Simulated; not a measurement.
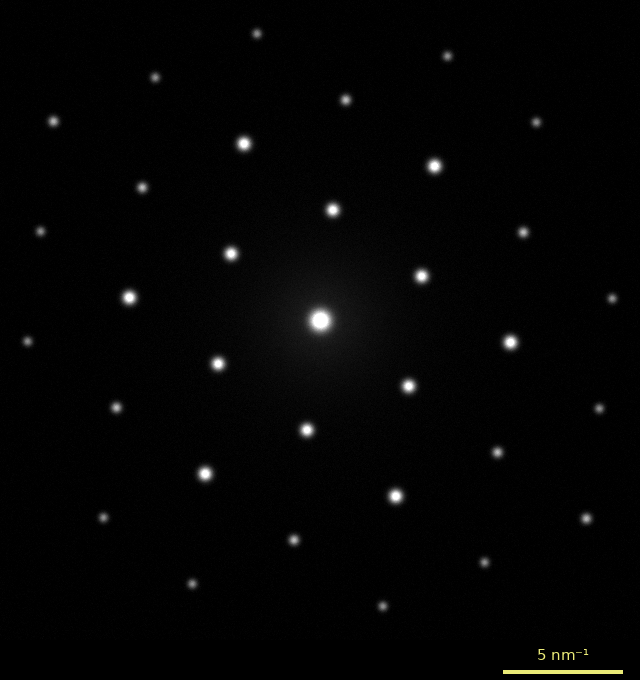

Kinematic zone-axis pattern, calculated for 80 keV electrons with B = 0.5 Å².

It belongs to Co, space group P-3m1 (No. 164), a = 2.47 Å, c = 4.04 Å (hexagonal axes). Structure: the end point of a relaxation with the program, DFT r2SCAN, scalar-relativistic, plane waves, PAW.

```json
{"atom": "Co", "site": "2d", "symmetry": "3m.", "x": "0.6667", "y": "0.3333", "z": "0.2566"}
```

### Which low-index zone axis gives this pattern?

The spots form a hexagonal net with both shortest vectors at d = 2.14 Å, 60.0° apart. They index as 1 -1 0 and 1 0 0, so the zone axis is [001].

Time and hardware: the r2SCAN cell relaxation behind this (2 atoms in its input) took 28 min of wall time on one thread (processor not recorded). The program was a development build.
